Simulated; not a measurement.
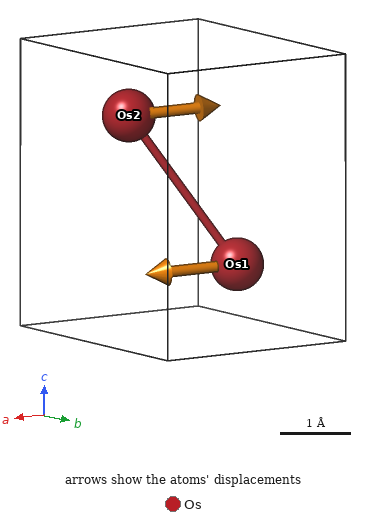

One vibrational mode of crystalline Os at the zone centre. The orange arrows give the relative displacements of the atoms. Style: ball-and-stick. Shown: the cell of the calculation, from a free direction.

Method: DFT PBE, scalar-relativistic, plane waves, PAW.

Input
```yaml
crystal:
  lattice:
    - [2.7545064403, 0.0, 0.0]
    - [-1.3772532202, 2.3854725522, 0.0]
    - [0.0, 0.0, 4.3494168975]
  atoms:
    - { symbol: Os, position: [0.3333333333, 0.6666666667, 0.25] }
    - { symbol: Os, position: [0.6666666667, 0.3333333333, 0.75] }
basis:
  ecutwfc: 420
kpoints:
  mp_grid: { grid: [18, 18, 10] }
hamiltonian:
  xc: pbe
scf:
  occupations: { method: fermi_dirac, width: 0.15 }
output:
  eigenvalues: true
phonons:
  method: dfpt
  eigenvectors: true
```

Launched with:
```bash
dft run input.yaml --threads 1 --pin off --max-ram 3072MiB --backend cpu --events-out ev --progress --plain --runs-dir out
```

The frequencies depend somewhat on the k-mesh and the smearing.

Q: What mode is this, and where does it lie in the spectrum?

A: This is the E₂g mode (doubly degenerate; one member of the set is drawn) at 162 cm⁻¹, the lowest optical level, Raman-active by symmetry. All motion is along a; atoms of one kind move against one another, with no net shift of their sublattice.

Run time: the PBE phonon run behind this took 78 s of wall time on one thread of Intel Xeon Platinum 8375C (Ice Lake), with a peak memory of 1.2 GiB. The host was shared, and the program was a development build.
